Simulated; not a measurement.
**Run report: FeCo, single-point calculation (part 2 of 2)**

The same run, continued: FeCo (slab, 12 atoms in the cell); DFT, revPBE, plane waves, PAW, spin-polarised; cutoff 420 eV, 12×9×1 k-mesh, Gaussian smearing of 0.1 eV, collinear spins. The structure derives from an entry of the Crystallography Open Database.

Geometry of the input (Å; fractional positions):
```
2.8004  0.0000  0.0000
0.0000  3.9604  0.0000
0.0000  0.0000  24.9010
Fe 0.5000  0.0000  0.3012
Co 0.0000  0.5000  0.3012
Fe 0.5000  0.5000  0.3807
Co 0.0000  0.0000  0.3807
Fe 0.5000  0.0000  0.4602
Co 0.0000  0.5000  0.4602
Fe 0.5000  0.5000  0.5398
Co 0.0000  0.0000  0.5398
Fe 0.5000  0.0000  0.6193
Co 0.0000  0.5000  0.6193
Fe 0.5000  0.5000  0.6988
Co 0.0000  0.0000  0.6988
```

## Output, continued
```
--- Band table (eV; the first three rows and the last of 60) ---
  k-point 0 ↑: bands = ["-89.7899", "-89.7860", "-89.7532", "-89.7532", "-89.2710", "-89.2710", "-82.2520", "-82.2463", "-82.2286", "-82.2285", "-82.0169", "-82.0169", "-53.0245", "-53.0094", "-53.0029", "-52.9868", "-52.9765", "-52.9717", "-52.9711", "-52.9704", "-52.9506", "-52.9506", "-52.9506", "-52.9503", "-52.5366", "-52.5366", "-52.4658", "-52.4658", "-52.4525", "-52.4525", "-48.2681", "-48.2551", "-48.2466", "-48.2348", "-48.2224", "-48.2193", "-48.2031", "-48.2001", "-48.1950", "-48.1944", "-48.1901", "-48.1866", "-48.1570", "-48.1561", "-47.9356", "-47.9356", "-47.8874", "-47.8874", "-2.2510", "-1.4820", "-0.3895", "0.6699", "1.1273", "1.2096", "1.2739", "1.2818", "1.2973", "1.5579", "1.5791", "1.6717", "2.1525", "2.1589", "2.2809", "2.6404", "2.7383", "2.8509", "3.0170", "3.1337", "3.2001", "3.4211", "3.5511", "3.5965", "3.6888", "3.6920", "3.7375", "3.7406", "3.8554", "3.8555", "3.8994", "4.2114", "4.4375", "4.5046", "4.6328", "4.6599", "4.6866", "4.6929", "4.7291", "4.8183", "4.8236", "4.8302", "4.8356", "4.8956", "4.9325", "4.9730", "5.0052", "5.0571", "5.1206", "5.1607", "5.2795", "5.3103", "5.3945", "5.5228", "5.5418", "5.7618", "5.8558", "5.8783", "5.9682", "6.0209", "6.0408", "6.0804", "6.0888", "6.4641", "6.4899", "6.6359", "7.1921", "7.3257", "8.5306", "10.0395", "11.3399", "11.5415", "11.6504", "12.7766", "13.2735", "13.6154", "13.7589", "13.8992", "14.3762", "14.7435", "15.1671", "15.2533", "15.5887", "15.7108", "16.2992", "16.3509", "16.5707", "17.4183", "18.1932"]
  k-point 1 ↑: bands = ["-89.7896", "-89.7862", "-89.7532", "-89.7532", "-89.2710", "-89.2710", "-82.2516", "-82.2466", "-82.2287", "-82.2286", "-82.0170", "-82.0170", "-53.0230", "-53.0123", "-52.9990", "-52.9890", "-52.9759", "-52.9712", "-52.9700", "-52.9685", "-52.9508", "-52.9505", "-52.9505", "-52.9501", "-52.5365", "-52.5365", "-52.4648", "-52.4648", "-52.4523", "-52.4523", "-48.2685", "-48.2633", "-48.2449", "-48.2381", "-48.2253", "-48.2151", "-48.2031", "-48.2003", "-48.1953", "-48.1948", "-48.1871", "-48.1854", "-48.1577", "-48.1575", "-47.9371", "-47.9371", "-47.8876", "-47.8876", "-1.9958", "-1.2381", "-0.1668", "0.8602", "1.1803", "1.3610", "1.3778", "1.3975", "1.3987", "1.6098", "1.6553", "1.7211", "2.1149", "2.2426", "2.4144", "2.7885", "2.7918", "2.9830", "2.9991", "3.2430", "3.2623", "3.5270", "3.5382", "3.5524", "3.6491", "3.6836", "3.7493", "3.8066", "3.8779", "3.8964", "3.9005", "3.9324", "4.1859", "4.4543", "4.4600", "4.5287", "4.5471", "4.6027", "4.6679", "4.7425", "4.7515", "4.7750", "4.8400", "4.8863", "4.8885", "4.9445", "4.9758", "4.9853", "5.0284", "5.1002", "5.2321", "5.3036", "5.3853", "5.4226", "5.5824", "5.7324", "5.7689", "5.8020", "5.8461", "5.8462", "5.8943", "5.9107", "6.1572", "6.2005", "6.2615", "6.6121", "7.1304", "7.4959", "7.8050", "8.7386", "10.1186", "11.5797", "11.6777", "11.7643", "13.0100", "13.4308", "13.8869", "15.0150", "15.0798", "15.4480", "15.4751", "15.7956", "16.1368", "16.6311", "16.7881", "16.8721", "17.2295", "17.8189", "18.2293"]
  k-point 2 ↑: bands = ["-89.7891", "-89.7866", "-89.7532", "-89.7532", "-89.2709", "-89.2709", "-82.2509", "-82.2471", "-82.2289", "-82.2288", "-82.0170", "-82.0170", "-53.0207", "-53.0144", "-52.9956", "-52.9912", "-52.9750", "-52.9715", "-52.9689", "-52.9652", "-52.9513", "-52.9504", "-52.9503", "-52.9495", "-52.5365", "-52.5365", "-52.4632", "-52.4632", "-52.4521", "-52.4521", "-48.2699", "-48.2687", "-48.2545", "-48.2350", "-48.2297", "-48.2102", "-48.2029", "-48.2008", "-48.1958", "-48.1955", "-48.1838", "-48.1830", "-48.1595", "-48.1593", "-47.9393", "-47.9393", "-47.8880", "-47.8880", "-1.5025", "-0.7704", "0.2488", "1.0774", "1.2090", "1.4988", "1.5652", "1.5811", "1.6459", "1.7193", "1.7832", "1.8111", "2.0809", "2.4063", "2.6379", "2.8927", "3.0072", "3.0658", "3.2007", "3.3124", "3.3228", "3.3804", "3.5154", "3.5580", "3.5735", "3.6146", "3.6394", "3.7588", "3.7748", "3.9706", "4.0820", "4.1194", "4.1366", "4.1902", "4.2442", "4.3727", "4.4247", "4.4988", "4.5633", "4.6312", "4.6434", "4.7001", "4.7109", "4.7214", "4.8075", "4.8124", "4.8474", "4.8854", "5.0004", "5.0562", "5.0642", "5.1401", "5.1860", "5.2703", "5.3587", "5.4875", "5.5294", "5.5453", "5.6293", "5.7070", "5.8137", "5.8488", "5.9158", "6.0639", "6.0728", "6.3721", "6.5096", "7.3627", "7.8706", "8.5996", "8.7348", "10.1764", "12.0364", "12.0594", "12.2025", "13.4754", "13.6533", "14.2047", "15.7312", "15.8215", "16.1798", "16.2630", "17.2015", "17.2902", "17.4404", "17.5888", "17.7182", "18.4065", "18.5874"]
  k-point 29 ↓: bands = ["-87.5502", "-87.5502", "-87.5050", "-87.5050", "-87.0916", "-87.0916", "-78.9910", "-78.9910", "-78.9478", "-78.9478", "-78.6839", "-78.6839", "-50.8409", "-50.8409", "-50.8303", "-50.8303", "-50.8033", "-50.8033", "-50.8019", "-50.8019", "-50.7663", "-50.7663", "-50.7533", "-50.7533", "-50.3870", "-50.3870", "-50.3721", "-50.3721", "-50.3432", "-50.3432", "-45.0876", "-45.0876", "-45.0704", "-45.0704", "-45.0484", "-45.0484", "-45.0369", "-45.0369", "-45.0031", "-45.0031", "-44.9807", "-44.9807", "-44.7596", "-44.7596", "-44.7473", "-44.7473", "-44.7454", "-44.7453", "2.4552", "2.4552", "2.4757", "2.4757", "2.6936", "2.6936", "2.8879", "2.8879", "3.4357", "3.4357", "3.5505", "3.5505", "4.3502", "4.3502", "4.3873", "4.3873", "4.5171", "4.5171", "4.5551", "4.5551", "4.7004", "4.7004", "4.7312", "4.7312", "5.1049", "5.1049", "5.2306", "5.2306", "5.7588", "5.7588", "5.8571", "5.8571", "6.9095", "6.9095", "7.0108", "7.0108", "7.3358", "7.3358", "7.3742", "7.3742", "7.5600", "7.5600", "7.5786", "7.5786", "7.6333", "7.6333", "7.6746", "7.6746", "7.8609", "7.8609", "7.8886", "7.8886", "7.9557", "7.9557", "8.3163", "8.3163", "8.4382", "8.4382", "8.6010", "8.6010", "8.6761", "8.6761", "8.7786", "8.7786", "9.1796", "9.1796", "9.4721", "9.4721", "9.7312", "9.7312", "10.3765", "10.3765", "13.4835", "13.4835", "13.7341", "13.7341", "15.1356", "15.1356", "15.3198", "15.3198", "15.9363", "15.9363", "16.4879", "16.4879", "16.7543", "16.7543", "17.5713", "17.5713", "17.8668"]
```

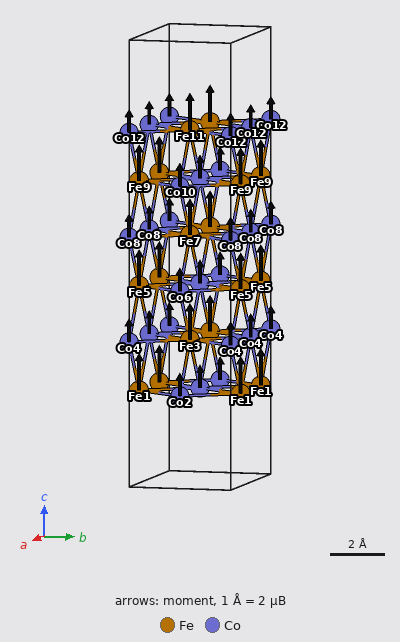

Magnetic moments of the sites as black arrows (ball-and-stick view of the 2 × 1 repeat of the cell, with the vacuum cut short, seen slightly off an axis; atoms are numbered from 1 in the order of the input); small moments hardly show. The run is collinear, so the axis drawn is arbitrary. Site moments: Fe1, Fe11 (2.84 μB); Fe3, Fe9 (2.77 μB); Fe5, Fe7 (2.76 μB); Co4, Co6, Co8, Co10 (1.81 μB); Co2, Co12 (1.78 μB). They are counted near the atoms and needn't add up to the moment of the cell.

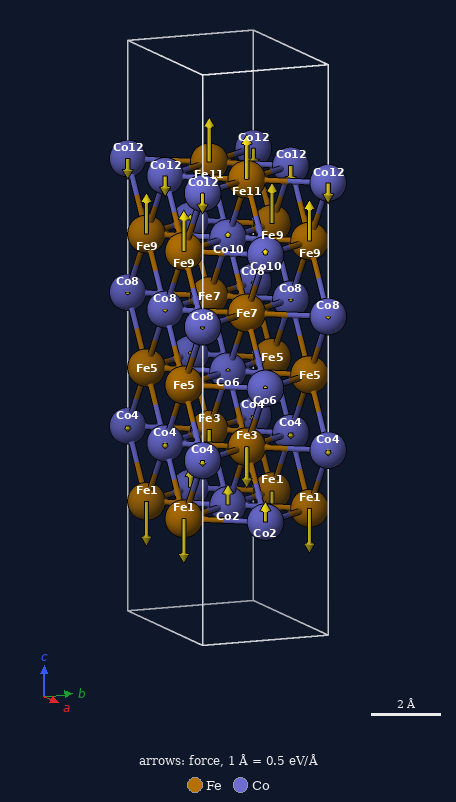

Forces on the atoms as yellow arrows (ball-and-stick view of the 2 × 1 repeat of the cell, with the vacuum cut short, seen slightly off an axis; atoms are numbered from 1 in the order of the input); the smallest are left out. The largest act on Fe1, Fe11 (0.67 eV/Å); Fe3, Fe9 (0.62 eV/Å); Co2, Co12 (0.32 eV/Å). The geometry is not a stationary point of this energy.

## Results in brief

- outcome: converged
- electrons treated: 198
- free energy: −57678.9047 eV
- Fermi energy: 6.836 eV
- gap on the k-point mesh: none (metallic)
- net moment of the cell: 26.92 μB
- integrated absolute moment: 28.72 μB
- largest force (length of the vector): 0.675 eV/Å
- hardware: 4 threads of Arm Neoverse V2, 24 GiB of memory available, shared host
- wall time: 2.5 min (CPU time 9.7 min)
- peak memory: 2.2 GiB

## Remarks

Settings noted for this run: kpoints.mp_grid.shift set to [0.5, 0.5, 0.0]; hamiltonian.xc set to revpbe (from pbesol); basis.ecutwfc removed.
